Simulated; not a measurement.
Here is a crystal structure:

```
CELL_PARAMETERS angstrom
4.01642 0.00000 0.00000
0.00000 4.01642 0.00000
0.00000 0.00000 4.01642
ATOMIC_POSITIONS crystal
Zr 0.00000 0.00000 0.00000
Pt 0.00000 0.50000 0.50000
Pt 0.50000 0.00000 0.50000
Pt 0.50000 0.50000 0.00000
```

What would you see if this were drawn?

Answer. The structure is one of ZrPt₃. Symmetry: Pm-3m (No. 221), primitive cubic lattice. The structure is of the kind named Cu₃Au (L1₂) type. Content of the cell: 1 Zr, 3 Pt (Z = 1). About every Zr there are twelve Pt in a cuboctahedral arrangement at 2.84 Å. Around each Pt lie eight Pt and four Zr in a cuboctahedral arrangement (2.84 Å to Pt, 2.84 Å to Zr). The bonds build a three-dimensional framework.

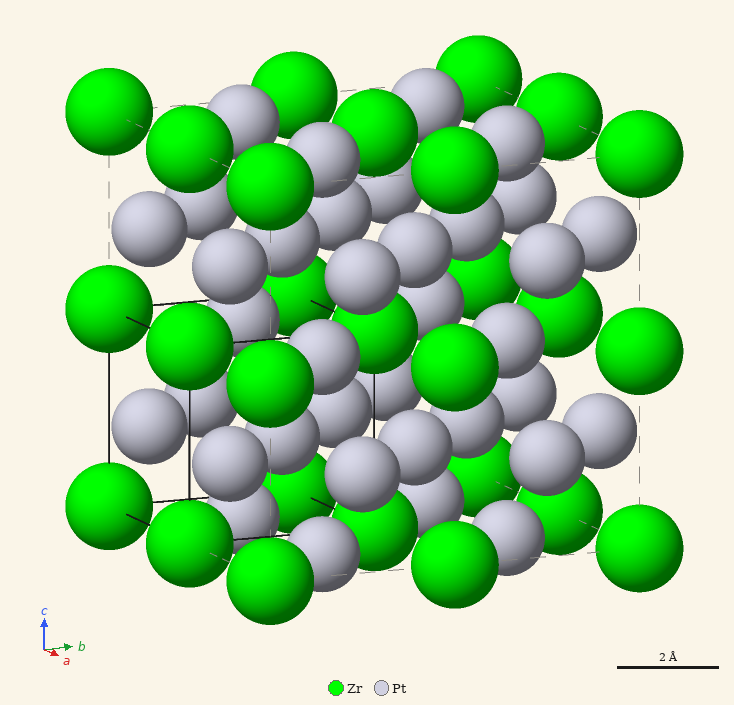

View slightly off an axis, drawn as a spheres-only model. The solid frame is a single conventional unit cell within a 2×2×2 block. Colours: zirconium green, platinum light grey.

The initial geometry was a structure as deposited in the Crystallography Open Database. The cell was then strained or its atoms displaced on purpose. The program was used for an electronic-structure calculation on it.

At this level of theory the cell isn't at rest (stretched, at -8 GPa), so its distances can differ from those at equilibrium, the more so the softer the solid.

Run time: the run behind this (4 atoms in its input) needed 25 s (wall time) on one thread of Arm Neoverse V1, with a peak memory of 0.75 GiB. Launch command: `dft run input.yaml --threads 1 --pin off --max-ram 4096MiB --backend cpu --events-out ev --progress --plain --runs-dir out`. The host was shared, so the time is rough. The program was a development build.
